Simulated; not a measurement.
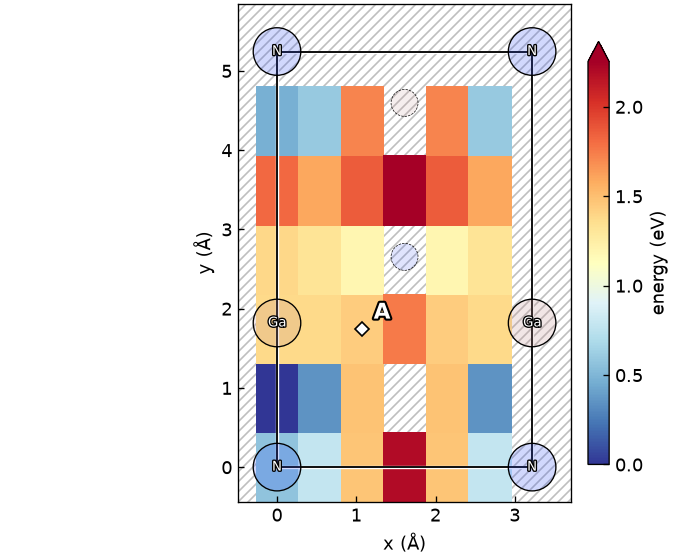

O on a GaN(100) slab cut from the P6_3mc phase, its upper half relaxed before the scan (16 atoms of substrate and one adsorbate in a 2 × 1 cell). 
- O is moved over the surface cell; relaxed at each place: the height of the adsorbate's atoms; substrate rigid; the origin of the map has the adsorbate above N15.
- Places are given modulo a cell vector. The map is drawn in real space over the plane of the surface.
- Grid: 6 × 6 points; 21 points were computed and 12 follow by symmetry. At 3 points there is no value.
- Places are given in fractions of the 1 × 1 surface cell.
- All energies are given in eV relative to the lowest grid point.
- Energies and slopes of some neighbouring points disagree (a jump in structure or state, or too coarse a mesh). The magnetic moment jumps between some neighbouring points.
- All numbers below come from DFT PBE, scalar-relativistic, plane waves, PAW. Settings: cutoff 420 eV, k-mesh 4×5×1, gaussian smearing 0.05 eV, spin-polarised.

The picture shows one coloured cell a grid point, labelled circles for the atoms of the top layer and small ones for the second layer, the outline of one cell of the plane, one colour for all values above the top of the scale, hatched blanks where no value was computed, the point A.

> Which way does the force act at A, and how strong is it?

A, at (2/6, 2/6) of the cell vectors, is not a stationary point. The computed force is 0.4 eV/Å in the plane, pointing up and left in the picture (components −0.26 and 0.31 eV/Å).

PAW datasets: the set soft_1.

Run time: the run behind this (17 atoms in its input) needed 86 min (wall time) on 4 threads of Arm Neoverse V2. Command: `dft run input.yaml --threads 4 --pin off --max-ram 12288MiB --backend cpu --events-out ev --progress --plain --runs-dir out`. The host was shared, so the time is rough. The program was a development build.
